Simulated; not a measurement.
Cell and atoms:

```xyz
24
Lattice="4.5149 0.0000 0.0000 1.0888 6.3106 0.0000 0.0000 0.0000 25.8328" Properties=species:S:1:pos:R:3 pbc="T T T"
Si    1.1738    3.6721    7.5679
W     3.4437    2.6612    8.1174
Si    1.1339    1.3780    8.4701
Si    3.4452    0.2448    8.9108
W     2.2399    5.2866    9.4133
Si    4.5037    4.0935    9.7957
Si    2.2549    2.8454   10.3346
W     4.5219    1.6339   10.8435
Si    2.2667    0.4083   11.2648
Si    1.1185    5.5033   11.7113
W     3.3736    4.2885   12.2037
Si    1.1242    3.0647   12.6799
Si    3.3907    1.8377   13.1529
W     1.1413    0.6139   13.6291
Si    4.4852    5.7097   14.1215
Si    2.2482    4.4941   14.5679
W     4.5079    3.2685   14.9892
Si    2.2599    2.0570   15.4982
Si    4.5261    0.8089   16.0371
W     3.3637    5.9264   16.4195
Si    1.0697    4.6576   16.9220
Si    3.3809    3.5244   17.3627
W     1.0712    2.2412   17.7153
Si    3.3411    1.2303   18.2649
```

**Give a crystallographic description of this input.**

The solid is Si$_{2}$W. One cell contains 16 Si, 8 W, 24 atoms in all. By contacts within bonding range, the coordination numbers are Si 5 to 10 (mean 8.9) and W 7 to 10 (mean 9.0). Some metal-metal contacts may not be counted.

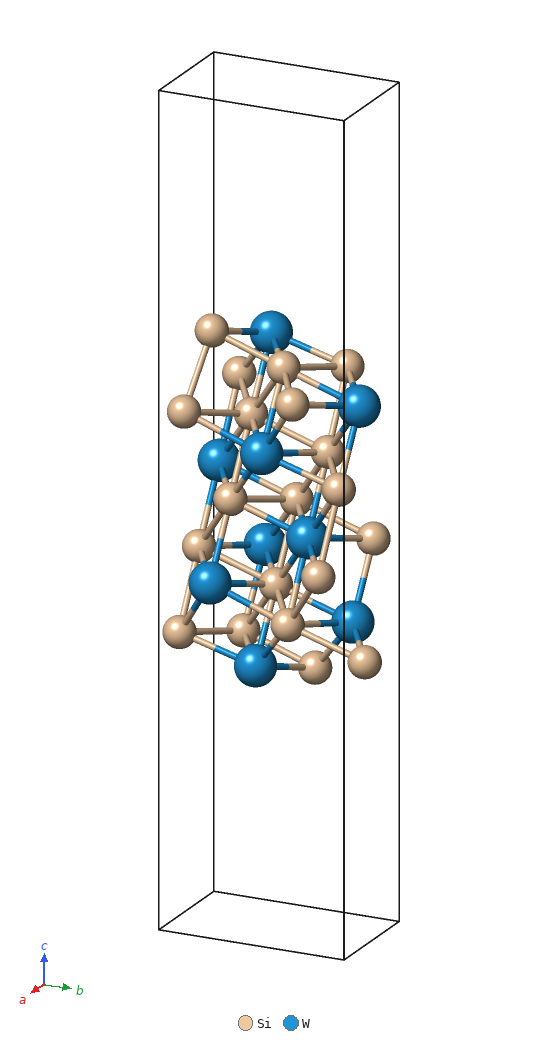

Figure: ball-and-stick view slightly off an axis. One simulation cell is outlined, and atoms on its boundary appear in each equivalent place.

Its origin is a structure based on an entry of the Crystallography Open Database, from which, or from its relaxed cell, a slab was cut. The atoms were relaxed in a fixed cell with DFT r2SCAN, scalar-relativistic, plane waves, PAW.

The r2SCAN relaxation behind this (24 atoms in its input) took 14 min (wall time) on 4 threads of AMD EPYC 7R43 (Zen 3), with a peak memory of 5.1 GiB. Launch command: `dft run input.yaml --threads 4 --pin off --max-ram 10240MiB --backend cpu --events-out ev --progress --plain --runs-dir out`. The host was shared with other jobs. The program was a development build.
